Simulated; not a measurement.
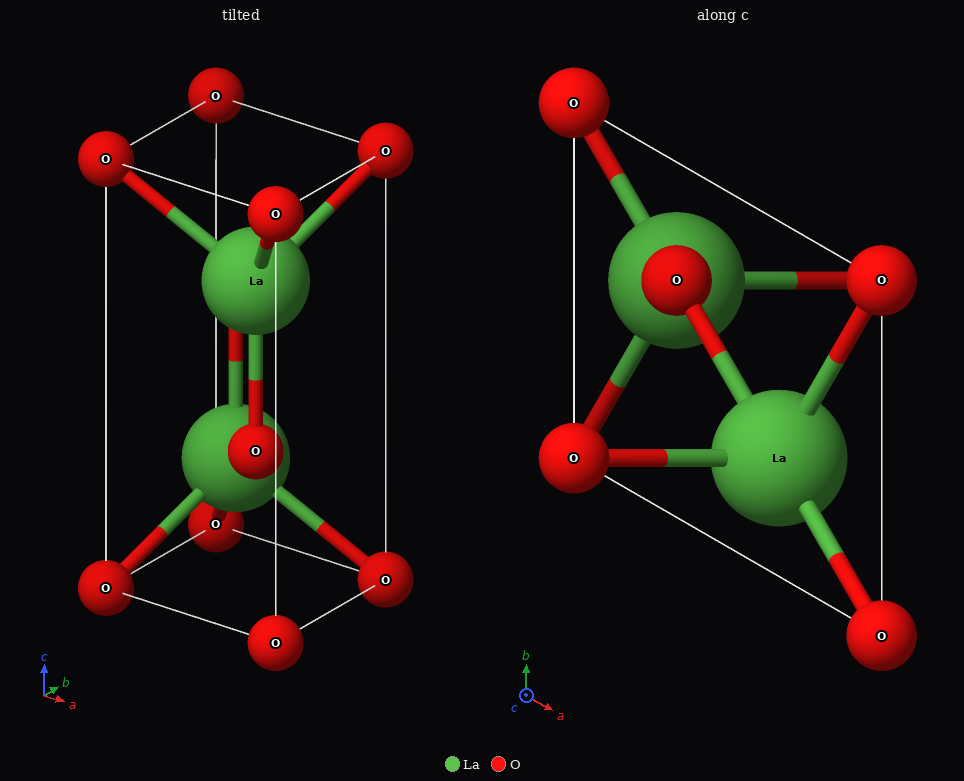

The structure above is drawn in ball-and-stick style and viewed slightly off an axis and along the c axis. Atoms at the boundary of the conventional unit cell (the box) are drawn once for each face, edge or corner they touch. Cell: a = 3.94 Å, b = 3.94 Å, c = 6.19 Å, α = 90.00°, β = 90.00°, γ = 120.00°.

The model was built from a structure listed in the Materials Project. Earlier steps of the study may have refined or changed the cell and positions. The program was used for an electronic-structure calculation on it.

Question: Describe the crystal.

Answer: It has the composition La₂O₃. The lattice is primitive hexagonal and the space group P-3m1 (No. 164). Content of the cell: 2 La, 3 O (Z = 1). The neighbours of La are seven O at about 2.4 to 2.7 Å. O takes two kinds of site: 2d with four La in a tetrahedral arrangement at about 2.4 to 2.5 Å; 1a with six La in an octahedral arrangement at about 2.7 Å. The bonds build a three-dimensional framework.

Theory: DFT LDA, scalar-relativistic, plane waves, PAW. Numerical settings: cutoff 420 eV, a 6×6×4 k-point grid, Gaussian smearing of 0.02 eV, no spin polarisation.

Question: How large a gap does the method give, if there is one?

Answer: An insulator at this level, with a gap of 3.73 eV, indirect.

Question: What are the atomic charges by Bader's partition?

Answer: La +2.00 e; O -1.38 to -1.31 e.

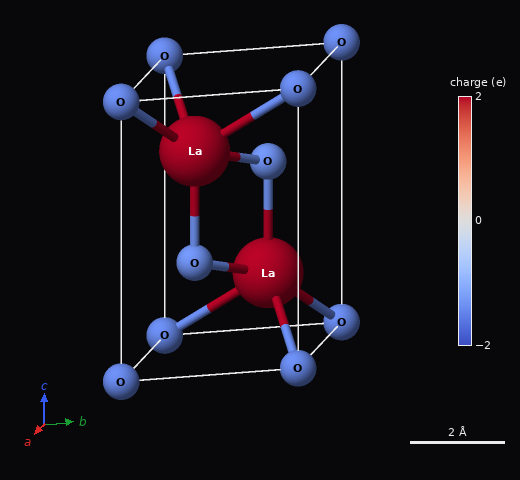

The atoms coloured by those charges. The run's cell of 5 atoms is drawn.

Question: Can this geometry be taken as optimised?

Answer: No. The largest force is 0.19 eV/Å, on La. The pressure is -8.0 GPa, so the cell would contract.

Cost: the LDA single point behind this (5 atoms in its input) took 35 s on one thread of Intel Xeon Platinum 8488C (Sapphire Rapids), with a peak memory of 0.49 GiB. The command was `dft run input.yaml --threads 1 --pin off --max-ram 2560MiB --backend cpu --events-out ev --progress --plain --runs-dir out`. The host was shared with other jobs. The program was a development build.
